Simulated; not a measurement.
## Ti$_{3}$O: geometry relaxation (part 2 of 2)

Continued. System: Ti$_{3}$O (slab, 4 atoms in the cell). Method: DFT PBE, scalar-relativistic, plane waves, PAW, no spin polarisation; cutoff 420 eV, 9×9×1 k-mesh, Gaussian smearing of 0.1 eV. The structure derives from an entry of the Crystallography Open Database. The input holds or restrains some coordinates. Forces given for the steps count only the free coordinates.

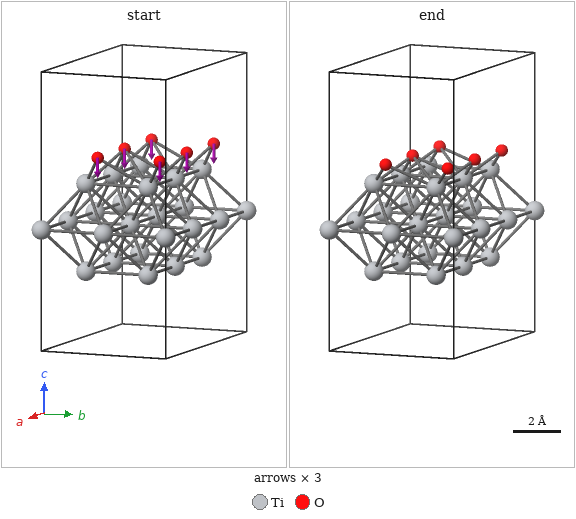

Before (left) and after (right) the restrained relaxation, at one scale (ball-and-stick view of the 3 × 2 repeat of the cell, with the vacuum cut short, seen slightly off an axis). The pink arrows give the displacements, magnified 3 times. Over 4 geometry steps the energy falls by 143 meV per atom. The largest force component goes from 3.6 to 0.0015 eV/Å. The largest move is that of O4, 0.29 Å. Ti stays in place. The cell doesn't change. Among the contacts that change: Ti3–O4 1.889 → 1.701 Å. Among the angles that change: Ti3–O4–Ti3 111.1° → 123.5°, Ti3–O4–Ti3 108.9° → 118.7°, Ti3–O4–Ti3 81.0° → 88.9°. (Atoms are counted from 1 in the order of the input.)

```
WARN: The output density's exchange-correlation potential varies sharply where the density is thin. Do not read a vacuum level from v_tot or v_xc, or from such a field of the output density. On a cell that repeats whose density bears no net charge and no dipole along the vacuum's axis use v_es (v_loc + v_h of the components); under efield.dipole_correction with no amplitude use v_es + v_field, which holds any external_charges[].barrier, or the levels of the report's work_function block, which leave it out; under a non-zero efield.amplitude the vacuum is tilted and has no level; on a cell that repeats and bears such a dipole with no correction it is tilted too, and efield.dipole_correction with no amplitude gives each side of its ramp a level where efield: is served; in a cell that repeats whose density bears a net charge (total_charge, or a fill off its count) it is curved and has none; of a slab under crystal.periodic whose density bears no net charge use v_es, which has a level on each side, short of where the two are joined; of another it falls or rises all the way out and has none; of a slab beside external_charges read slab_vacuum_level instead, which it has where they leave it neutral. The grid or the basis barely resolves most such structure, and the values can differ between equally converged runs; as a rule a tighter scf.convergence.dr2_threshold does not remove it. Where the density itself ripples (under the LDA too) a higher basis.ecutwfc lessens it. The files hold the spikes' plane waves up to the density's cutoff. Files: v_tot_of_output_density and the like, and their columns of v_z.tsv (output.write_potential); v_xc_of_output_density and the like, and their columns of v_comp_z.tsv (output.write_potential_components). Measured: with its Gaussian average of σ = 0.25 Å subtracted twice, the exchange-correlation potential is over 0.1 eV at 5 of the grid points where the equally averaged density (valence and model cores) is under 1e-3 e/Å³, and 0.151 eV at the most among them, at an averaged density of 5.6e-7 e/Å³. The input density's (outcome.potential() and, of a run that writes arrays, v_tot and v_xc) is over 0.1 eV, so measured, at 92 points of its own thin density, 0.141 eV at the most. See output.write_potential in the manual, Limitations
SCF converged after 3 iterations
Free energy (F): -8065.812132 eV
Harris-Foulkes:  -8065.812132 eV  (|F-HF|=1.88e-8)
Internal energy: -8065.782155 eV  (E = F + TS)
E sigma→0 (E₀):  -8065.797144 eV
Entropy (-TS):   -0.029977 eV (-7.494 meV/atom)
Fermi energy:    1.533804 eV
Dipole field:    D = -0.087300 V/Å  (p = -0.078742 e·Å, saw-weighted, corrected)
Work function:   Φ+ = 5.6898 eV   Φ− = 4.0044 eV
Levels:          The Fermi level and band energies are counted from a zero that moves with the ramp; work functions are not
--- Per-component energies (eV) ---
  E_band       = -946.706942
  E_kinetic    = 994.515604
  E_local      = -30491.996968  (includes V_loc(G=0)·N_el)
  E_nonlocal   = 73.197413
  E_hartree    = 14743.537737
  E_xc         = -365.776600
  E_vxc        = -459.342273  (∫ρ·V_xc dr)
  E_paw        = -3301.361900  (= ΣΔE_a)
  E_vpaw       = -549.316542  (= ΣTr[D̂ρ^β])
  E_aug_tail   = 0.002743  (compensation charges beyond the density's cutoff)
  E_efield     = 0.003437  (sawtooth field / dipole correction)
  E_vefield    = -0.852563  (∫n·V_field dr)
  E_ewald      = 10282.096379
  E_smearing   = -0.029977  (= −TS)
  E_closure    = 0.000000  (closes the sum)
  Σ components = -8065.812132   (vs F -8065.812132, Δ=0.00e0)
--- Forces (eV/Å), atoms counted from 1 ---
  atom   1  Ti     0.01968908     0.01968908     0.00740131
  atom   2  Ti    -0.19007633    -0.19007633    -1.21406331
  atom   3  Ti    -2.05200727    -2.05200727     1.20517065
  atom   4  O      2.22236215     2.22236215     0.00153131
  max |Σ_I F_I| component: 3.99e-5 eV/Å
--- Band table (eV; the first three rows and the last of 25) ---
  k-point 0: bands = ["-55.6279", "-55.2319", "-54.6848", "-32.1060", "-31.8412", "-31.6879", "-31.6223", "-31.2898", "-31.2867", "-30.9086", "-30.7726", "-30.7551", "-16.9956", "-4.1159", "-3.1754", "-2.9132", "-2.4737", "-1.4236", "0.1875", "1.3166", "1.6029", "2.0131", "2.5218", "2.7498", "2.9489", "3.3929"]
  k-point 1: bands = ["-55.6222", "-55.2264", "-54.6812", "-32.1184", "-31.8497", "-31.7091", "-31.6166", "-31.3376", "-31.2828", "-30.8993", "-30.8032", "-30.7609", "-16.9538", "-3.9745", "-3.0905", "-2.9527", "-2.4015", "-1.2065", "0.2753", "1.3227", "1.5076", "2.0160", "2.5172", "2.6956", "3.0506", "3.2426"]
  k-point 2: bands = ["-55.6076", "-55.2122", "-54.6720", "-32.1733", "-31.8740", "-31.7301", "-31.6093", "-31.4534", "-31.2691", "-30.8916", "-30.8858", "-30.7596", "-16.8490", "-3.7563", "-3.2690", "-2.5011", "-2.1855", "-0.7109", "0.4922", "1.2528", "1.4364", "1.8813", "2.5865", "2.7381", "2.9467", "3.1223"]
  k-point 24: bands = ["-55.5377", "-55.1464", "-54.6151", "-32.3705", "-32.0266", "-31.7862", "-31.6170", "-31.6116", "-31.4972", "-31.0508", "-31.0290", "-30.9211", "-16.5349", "-3.7418", "-3.6240", "-2.5993", "-0.5388", "-0.1815", "0.2401", "0.3642", "1.4575", "1.7259", "2.2681", "3.6766", "4.1282", "4.1623"]
--- Relaxed structure (5 steps of the walk, 5 accepted, 0 SCFs on fresh bases) ---
  F+E_penalty+E_count = -8065.81213193 eV   max|allowed force component| = 1.531e-3 eV/Å
  atoms:
    - { symbol: Ti, position: [0.5, 0.5, 0.2071999045] }
    - { symbol: Ti, position: [0.0, 0.0, 0.30573374270000003] }
    - { symbol: Ti, position: [0.5, 0.5, 0.4043002746] }
    - { symbol: O, position: [0.8333333333, 0.8333333333, 0.4564810091969704] }
```

Trajectory as extended XYZ (Å, eV, eV/Å), 5 frames, from step=1 to step=5:
```
4
Lattice="2.9076 0.0000 0.0000 0.0000 2.9076 0.0000 0.0000 0.0000 19.3050" Properties=species:S:1:pos:R:3:forces:R:3 step=1 energy=-8065.24017
Ti    1.4538    1.4538    4.0000    0.0236   0.0236   0.0083
Ti    0.0000    0.0000    5.9022   -0.1185  -0.1185  -1.1911
Ti    1.4538    1.4538    7.8050    0.3138   0.3138   4.7574
O     2.4230    2.4230    9.1050   -0.2190  -0.2190  -3.5737
4
Lattice="2.9076 0.0000 0.0000 0.0000 2.9076 0.0000 0.0000 0.0000 19.3050" Properties=species:S:1:pos:R:3:forces:R:3 step=2 energy=-8065.74195
Ti    1.4538    1.4538    4.0000    0.0202   0.0202   0.0041
Ti    0.0000    0.0000    5.9022   -0.1634  -0.1634  -1.2138
Ti    1.4538    1.4538    7.8050   -0.9690  -0.9690   2.6196
O     2.4230    2.4230    8.9100    1.1124   1.1124  -1.4097
4
Lattice="2.9076 0.0000 0.0000 0.0000 2.9076 0.0000 0.0000 0.0000 19.3050" Properties=species:S:1:pos:R:3:forces:R:3 step=3 energy=-8065.81050
Ti    1.4538    1.4538    4.0000    0.0196   0.0196   0.0099
Ti    0.0000    0.0000    5.9022   -0.1943  -0.1943  -1.2143
Ti    1.4538    1.4538    7.8050   -2.2413  -2.2413   0.9821
O     2.4230    2.4230    8.7979    2.4158   2.4158   0.2227
4
Lattice="2.9076 0.0000 0.0000 0.0000 2.9076 0.0000 0.0000 0.0000 19.3050" Properties=species:S:1:pos:R:3:forces:R:3 step=4 energy=-8065.81213
Ti    1.4538    1.4538    4.0000    0.0197   0.0197   0.0073
Ti    0.0000    0.0000    5.9022   -0.1901  -0.1901  -1.2138
Ti    1.4538    1.4538    7.8050   -2.0521  -2.0521   1.2049
O     2.4230    2.4230    8.8124    2.2224   2.2224   0.0023
4
Lattice="2.9076 0.0000 0.0000 0.0000 2.9076 0.0000 0.0000 0.0000 19.3050" Properties=species:S:1:pos:R:3:forces:R:3 step=5 energy=-8065.81213
Ti    1.4538    1.4538    4.0000    0.0197   0.0197   0.0074
Ti    0.0000    0.0000    5.9022   -0.1901  -0.1901  -1.2141
Ti    1.4538    1.4538    7.8050   -2.0520  -2.0520   1.2052
O     2.4230    2.4230    8.8124    2.2224   2.2224   0.0015
```

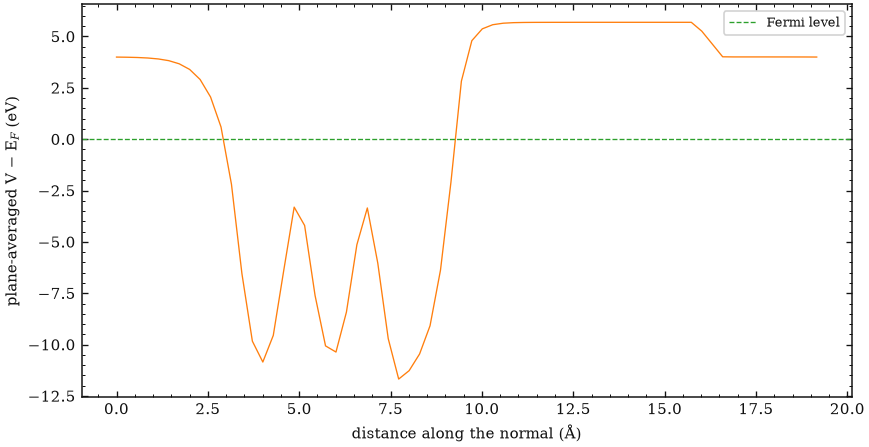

Plane average of the electrostatic potential energy of an electron across the cell, from the Fermi level. The vacuum level lies 5.69 eV above the Fermi level on the upper side and 4.00 eV on the lower.

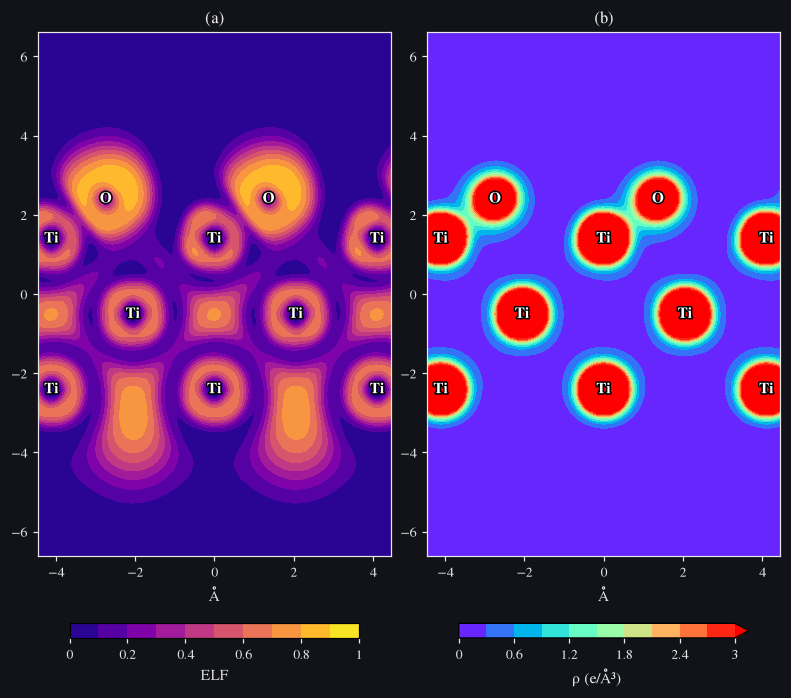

(a) ELF; (b) valence pseudo-density on the (11̄0) plane of the calculation cell, a cut from vacuum to vacuum. The section cuts through Ti and O sites. Ti–O (1.70 Å): the density is about 1.5 e/Å³ at the midpoint; the ELF is about 0.30 at the midpoint. Ti–Ti (2.80 Å): ρ at the midpoint is about 0.22 e/Å³; the ELF is about 0.20 at the midpoint; no shared electron pair. The density dies away to nearly zero in the vacuum. The strong features right at Ti lie inside the PAW spheres (semicore, d or f shells) and say nothing about bonding. The fields are those of the smooth PAW valence density.

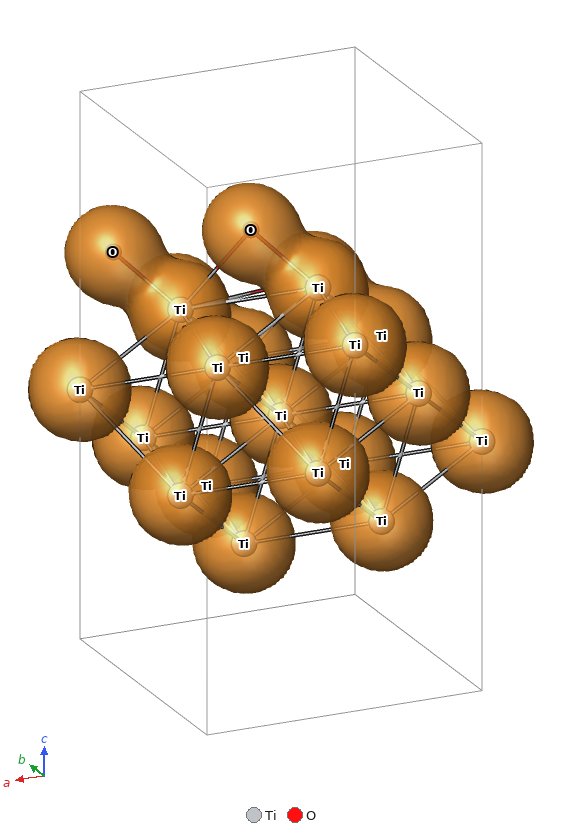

Isosurface of the valence pseudo-density at 0.4 e/Å³ (orange), seen at an oblique angle. Sticks mark near contacts. At this value the density breaks into separate islands; it holds about 80 % of the electrons treated as valence (semicore included). It is pinched off along the Ti–Ti (2.80 Å) and Ti–Ti (2.91 Å) contacts. On the grid the lowest density along these lines, outside the cores, is 1.4 e/Å³ (Ti–O, 1.70 Å), 0.22 e/Å³ (Ti–Ti, 2.80 Å) and 0.19 e/Å³ (Ti–Ti, 2.91 Å).

This output came from the following input.

The input:
```yaml
crystal:
  lattice:
    - [2.907647854, 0.0, 0.0]
    - [0.0, 2.907647854, 0.0]
    - [0.0, 0.0, 19.3050282056]
  atoms:
    - { symbol: Ti, position: [0.5, 0.5, 0.2071999045] }
    - { symbol: Ti, position: [0.0, 0.0, 0.3057337427] }
    - { symbol: Ti, position: [0.5, 0.5, 0.4043002746] }
    - { symbol: O, position: [0.8333333333, 0.8333333333, 0.4716402436] }
basis:
  ecutwfc: 420
kpoints:
  mp_grid: { grid: [9, 9, 1] }
hamiltonian:
  xc: pbe
scf:
  occupations: { method: gaussian, width: 0.1 }
output:
  forces: true
  eigenvalues: true
  write_density: true
  write_potential: true
  elf: true
  volumetric_format: npy
relax:
  adjacent_minimum: "off"
  f_tol: 0.025
  max_steps: 16
  constraints: [{ sites: [0, 1, 2] }, { sites: [3], fix: xy }]
efield:
  axis: 3
  dipole_correction: true
  ramp_width: 0.04
```

Launched with:
```bash
dft run input.yaml --threads 1 --pin off --max-ram 3072MiB --backend cpu --events-out ev --progress --plain --runs-dir out
```

Key numbers:

| quantity | value |
| --- | --- |
| outcome | converged under the restraints of the input |
| electrons treated | 42 |
| free energy | −8065.8121 eV |
| work function, top face | 5.69 eV |
| work function, bottom face | 4.00 eV |
| Fermi energy | 1.534 eV |
| gap on the k-point mesh | none (metallic) |
| final volume | 163.21 Å³ |
| work function (upper face) | 5.69 eV |
| largest force (length of the vector) at the end, held atoms and coordinates included | 3.143 eV/Å |
| hardware | 1 thread of AMD EPYC (Zen 3), 192 GiB of memory available, shared host |
| wall time | 61 s |
| peak memory | 0.46 GiB |

Notes:

Warnings of the run: the exchange-correlation potential is rough where the density is thin.
